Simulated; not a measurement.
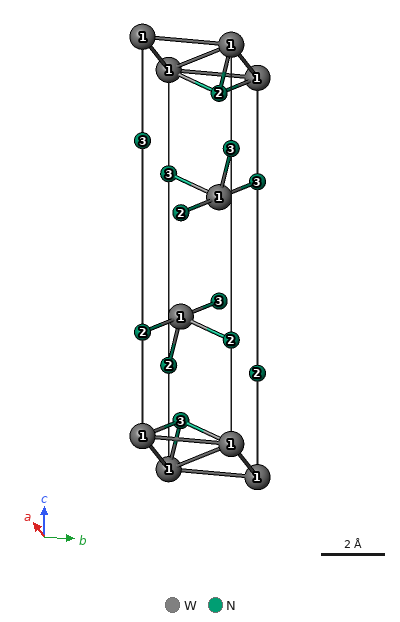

**Figure 1.** The structure as given in the input (ball-and-stick view of the cell 3 times as large as that of the calculation, set on its symmetry axes, seen at an oblique angle; atoms are numbered from 1 in the order of the input). Near neighbours in the crystal (not all of them lie inside the picture): W has 6 N at 1.97 Å and 6 W at 2.92 Å; N has 3 W at 1.97 Å.

Single-point calculation, with input and output: WN$_{2}$

WN$_{2}$ (R-3m, 3 atoms in the cell), computed with DFT PBE+D3(BJ), scalar-relativistic, plane waves, PAW, PAW set soft_1, no spin polarisation.

The structure derives from an entry of the Crystallography Open Database. Figures and captions count atoms from 1; the log counts them from 0 in places.

## Input
```yaml
crystal:
  lattice:
    - [1.4618408526, 0.8439942098, 4.6110132703]
    - [-1.4618408526, 0.8439942098, 4.6110132703]
    - [0.0, -1.6879884196, 4.6110132703]
  atoms:
    - { symbol: W, position: [0.0, 0.0, 0.0] }
    - { symbol: "N", position: [0.260182733, 0.260182733, 0.260182733] }
    - { symbol: "N", position: [0.739817267, 0.739817267, 0.739817267] }
basis:
  ecutwfc: 520.0
kpoints:
  mp_grid: { grid: [15, 15, 15] }
hamiltonian:
  xc: pbe
  pseudopotentials: { kind: paw, paw: { folder: soft_1 } }
  dispersion: d3bj
scf:
  occupations: { method: gaussian, width: 0.03 }
output:
  forces: true
  stress: true
  eigenvalues: true
  write_density: true
  write_potential: true
  elf: true
  volumetric_format: npy
```

Command:
```bash
dft run input.yaml --threads 1 --pin off --max-ram 2048MiB --backend cpu --events-out ev --progress --plain --runs-dir out
```

## Log
```
basis.fft_grid_basis auto: the FFT boxes are laid along the combinations [[1, -1, 0], [0, 1, 0], [0, -1, 1]] of the cell's own vectors, 2.924, 4.910 and 2.924 Å long. The dense box has 24×40×24 points. Along the cell's own vectors, as sized, it would have 40×40×40, 2.78 times as many. Of the 12 symmetry operations that the crystal satisfies within crystal.symmetry.tolerance (time reversal apart; of a slab, those that keep its plane) the dense box along the cell's own vectors carries 12, and the one as laid loses 8 of those. basis.fft_grid_basis: typed keeps the cell's own vectors: state it where this run's energies or levels are differenced outside the engine with another run's, or held beside a run that keeps those vectors. Those combinations have planes normal to reciprocal vector 3, as the cell's own vectors have. Each planar average written beside output.write_density, output.write_potential has a row for each plane of the box: 24. The volumetric files lie along those combinations, not along the cell's own vectors: a cube or XSF file states them, and fields.json those of NumPy files.
Engine: dft, aarch64-unknown-linux-gnu
Pseudopotentials: kind: paw
Pseudopotential: W, paw, valence charge 14, recommended cutoff 420 eV (normal), [file]
Pseudopotential: N, paw, valence charge 5, recommended cutoff 420 eV (normal), [file]
Functional definition: PBE
  parameter kappa = 0.804
  parameter beta = 0.06672455060314922
  exchange = pbe_x(kappa = kappa, mu = beta*pi^2/3)
  correlation = pbe_c(beta = beta)
Crystal: 3 atoms, lattice volume = 34.134 Å³
Basis set: ecut = 520 eV, 911 PW (Γ), FFT grids on a1−a2, a2, −a2+a3, exchange–correlation on 48×80×48 points (8 copies of the dense FFT grid, shifted against one another)
Bands: 16, of which v1, the nominal top of the filled ones, is band 12 counted from 1 (11 counted from 0)
Symmetry: 12 space group operations
Space group: R-3m (ITA 166), of the structure as read, at distance tolerance 3.2e-5 Å
k-points: 344 of 3375
Non-local potential: W, projectors of the file, l = 0: 3, l = 1: 2, l = 2: 2, l = 3: 1
Non-local potential: N, projectors of the file, l = 0: 2, l = 1: 2, l = 2: 1
PAW form: soft (Blöchl's): semilocal exchange-correlation on the pseudo side does not see the compensation charge
PAW one-centre angular grid: W, 590 points (default); XC on 64 Gauss nodes
PAW one-centre angular grid: N, 110 points (default); XC on 64 Gauss nodes
Initial density: superposition of atomic densities (chi_scale 0.1, normalization cell, long waves kept (reshape's long-wave potential 0.02 eV rms))
Initial wavefunctions: pseudopotential atomic-orbital guess
Functional: x = pbe(κ = 0.804, μ = 0.2195149727645171), c = pbe(β = 0.06672455060314922)
SCF iter   1: F=—  HF=-11156.673125 eV  |F-HF|=—  |Δ(HF+E_count)|=         —  Δρ=1.71e-1  dr2=1.10e1  ethr=3.10e-3  ⟨swp⟩=6.0  Hψ=30995  notcnv=0
preconditioner: auto → none  [insulator: Δε(μ)=2.523 eV  Ē_g=11.652 eV  σ=0.030 eV  W_gap=1.00  n_scr=8 (ndim 8)  ℏωp=25.4 eV  f_vac=0.005  D(μ)=0.00/eV (n_scr^D=0)  ε∞_Penn≈5.8]
SCF iter   2: F=—  HF=-11154.193675 eV  |F-HF|=—  |Δ(HF+E_count)|=    2.48e0  Δρ=4.97e-2  dr2=9.24e-1  ethr=3.10e-3  ⟨swp⟩=3.0  Hψ=13687  notcnv=0
SCF iter   3: F=—  HF=-11154.028206 eV  |F-HF|=—  |Δ(HF+E_count)|=   1.65e-1  Δρ=1.17e-2  dr2=2.23e-2  ethr=3.10e-3  ⟨swp⟩=2.3  Hψ=8921  notcnv=0
SCF iter   4: F=—  HF=-11154.029206 eV  |F-HF|=—  |Δ(HF+E_count)|=   1.00e-3  Δρ=3.15e-3  dr2=1.34e-3  ethr=9.28e-5  ⟨swp⟩=2.4  Hψ=11659  notcnv=0
SCF iter   5: F=—  HF=-11154.029490 eV  |F-HF|=—  |Δ(HF+E_count)|=   2.83e-4  Δρ=4.70e-4  dr2=4.01e-5  ethr=5.60e-6  ⟨swp⟩=2.6  Hψ=9817  notcnv=0
SCF iter   6: F=—  HF=-11154.029503 eV  |F-HF|=—  |Δ(HF+E_count)|=   1.36e-5  Δρ=1.16e-4  dr2=1.14e-6  ethr=1.67e-7  ⟨swp⟩=2.2  Hψ=8852  notcnv=0
SCF iter   7: F=-11154.029505 eV  HF=-11154.029505 eV  |F-HF|=1.06e-8  |Δ(HF+E_count)|=   1.36e-6  Δρ=1.43e-5  dr2=4.26e-8  ethr=4.17e-10  ⟨swp⟩=12.0  Hψ=46364  notcnv=0
SCF 1 converged in 7 iterations: F = -11154.029505 eV  dr2 = 4.26e-8
  greatest PAW one-centre occupation: 1.000 electrons in one spin orbital (limit 2), on the W atom at site 0 (counted from 0), in its partial waves of l = 0
SCF converged after 7 iterations
Free energy (F): -11154.029505 eV
Harris-Foulkes:  -11154.029505 eV  (|F-HF|=1.06e-8)
Internal energy: -11154.029505 eV  (E = F + TS)
E sigma→0 (E₀):  -11154.029505 eV
Fermi energy:    12.840771 eV
--- Per-component energies (eV) ---
  E_band       = -186.001769
  E_kinetic    = 681.286750
  E_local      = -1604.284178  (includes V_loc(G=0)·N_el)
  E_nonlocal   = 45.929072
  E_hartree    = 638.036366
  E_xc         = -386.732284
  E_vxc        = -382.012398  (∫ρ·V_xc dr)
  E_paw        = -8833.978515  (= ΣΔE_a)
  E_vpaw       = -202.985673  (= ΣTr[D̂ρ^β])
  E_aug_tail   = -0.000024  (compensation charges beyond the density's cutoff)
  E_ewald      = -1693.449132
  E_disp       = -0.837559  (pairwise vdW)
  E_smearing   = -0.000000  (= −TS)
  E_closure    = -0.000000  (closes the sum)
  Σ components = -11154.029505   (vs F -11154.029505, Δ=0.00e0)
--- Forces (eV/Å), atoms counted from 1 ---
  atom   1  W      0.00000000     0.00000000     0.00000000
  atom   2  N      0.00000000     0.00000000    -1.77131696
  atom   3  N      0.00000000     0.00000000     1.77131696
  max |Σ_I F_I| component: 2.22e-16 eV/Å
--- Stress (GPa, compression-positive) ---
       31.522914       0.000000       0.000000
        0.000000      31.522914       0.000000
        0.000000      -0.000000      18.219014
  P = ⅓ Tr σ = 27.0883 GPa (270.883 kbar)
--- Band table (eV; the first three rows and the last of 344) ---
  k-point 0: bands = ["-62.3350", "-26.5916", "-26.3188", "-26.3188", "-4.3736", "-0.0602", "5.7272", "6.2267", "6.2267", "12.2700", "12.4415", "12.4415", "12.9498", "12.9498", "16.5548", "21.0635"]
  k-point 1: bands = ["-62.3324", "-26.5846", "-26.3605", "-26.3276", "-4.2480", "-0.1912", "5.8292", "6.2959", "6.3189", "11.6243", "11.8519", "12.3563", "13.5263", "13.5854", "16.5631", "20.9932"]
  k-point 2: bands = ["-62.3251", "-26.5648", "-26.4768", "-26.3526", "-3.8921", "-0.5278", "6.0562", "6.5438", "6.5748", "10.5119", "11.1819", "12.4883", "14.0474", "14.3836", "16.5914", "20.3710"]
  k-point 343: bands = ["-62.3324", "-26.5868", "-26.3605", "-26.3277", "-4.0504", "-0.6663", "6.2020", "6.3486", "7.2559", "10.4903", "11.6156", "11.7938", "13.4028", "13.5630", "16.7331", "21.0741"]
```

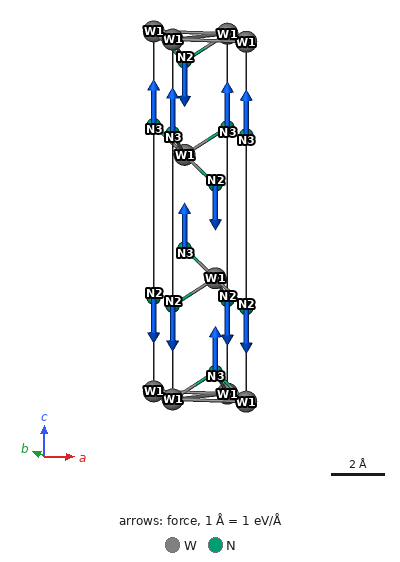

**Figure 2.** Forces on the atoms as blue arrows (ball-and-stick view of the cell 3 times as large as that of the calculation, set on its symmetry axes, seen slightly off an axis; atoms are numbered from 1 in the order of the input). The largest act on N2, N3 (1.77 eV/Å). The geometry is not a stationary point of this energy.

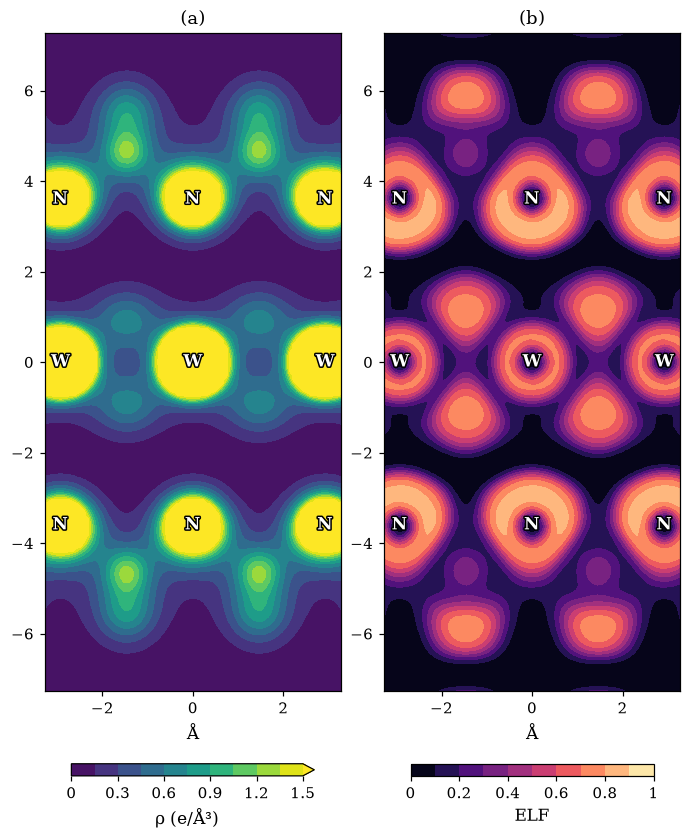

**Figure 3.** (a) valence charge density (pseudo); (b) ELF on the (100) plane of the conventional cell. W–W (2.92 Å): the density is about 0.38 e/Å³ at the midpoint; the ELF is about 0.25 at the midpoint. Away from the nuclei the density in this plane falls to 0.01 e/Å³ at its lowest. The strong features right at W lie inside the PAW spheres (semicore, d or f shells) and say nothing about bonding. Core electrons are frozen (PAW), so the fields are smoothed inside the atomic spheres.

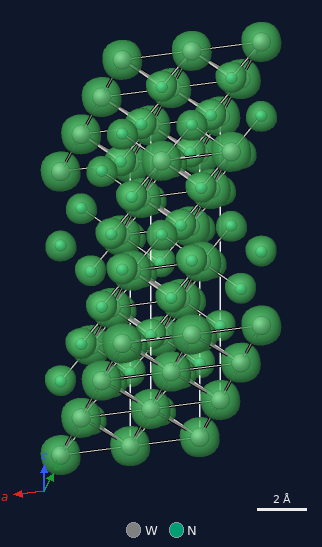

**Figure 4.** Isosurface of the valence pseudo-density at 1.5 e/Å³ (green), seen at an oblique angle. Sticks mark near contacts. The outline is the cell set on symmetry axes. At this value the density breaks into separate islands; it holds about 55 % of the electrons treated as valence (semicore included). It is pinched off along the W–N (1.97 Å) and W–W (2.92 Å) contacts. On the grid the lowest density along these lines, outside the cores, is 1 e/Å³ (W–N, 1.97 Å) and 0.38 e/Å³ (W–W, 2.92 Å).

## Results in brief

| quantity | value |
| --- | --- |
| outcome | converged |
| space group (tolerance 0.01 Å) | R-3m (166) |
| electrons treated | 24 |
| free energy | −11154.0295 eV |
| Fermi energy | 12.841 eV |
| gap on the k-point mesh | 0.22 eV |
| pressure | 27.09 GPa |
| largest force (length of the vector) | 1.771 eV/Å |
| hardware | 1 thread of Arm Neoverse N1, 98 GiB of memory available, shared host |
| wall time | 34 s |
| peak memory | 0.46 GiB |

Spin–orbit coupling is left out, which matters for W. The cell is under a pressure of 27 GPa at this level, so it is not at its equilibrium volume.
